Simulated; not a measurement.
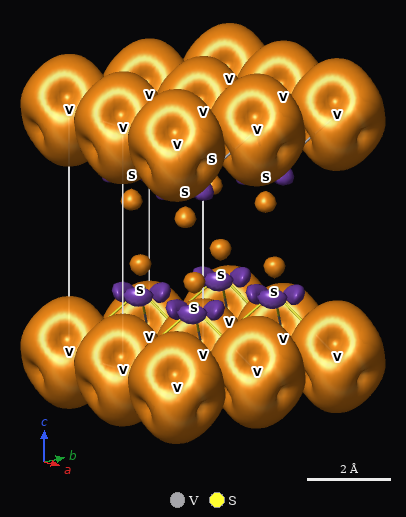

Figure. VS₂. Isosurfaces of the spin density (up minus down) at +0.02 (orange) and −0.02 e/Å³ (purple), seen slightly off an axis. Sticks mark near contacts.

Space group P-3m1; a cell that goes back to a database of computed crystals (as listed there, or changed since), not necessarily the ambient phase; spin-polarised.

These are results of an electronic-structure code, Kohn-Sham DFT of a periodic cell, PBE, built-in PAW, not measurements.

The density is the valence pseudo-density of a PAW calculation; it isn't the true density close to the nuclei.

```
V S
1.0
     3.26967    0.00000    0.00000
    -1.63483    2.83161    0.00000
     0.00000    0.00000    5.93307
V S
1 2
Direct
  0.00000 0.00000 0.00000
  0.33333 0.66667 0.23938
  0.66667 0.33333 0.76062
```

Q: Describe the spin distribution.

A: The largest spin moments sit on V: +0.7 μB in one cell of 3 atoms: parallel main moments, as the calculation's own cell holds one site of this kind. The cell of the calculation (3 atoms) carries 0.7 μB of net spin moment.

Time and hardware: the PBE single point behind this (3 atoms in its input) took 1.9 s of wall time on 2 threads of AMD EPYC 9R45 (Zen 5), with a peak memory of 0.45 GiB. The host was shared, and the program was a development build.
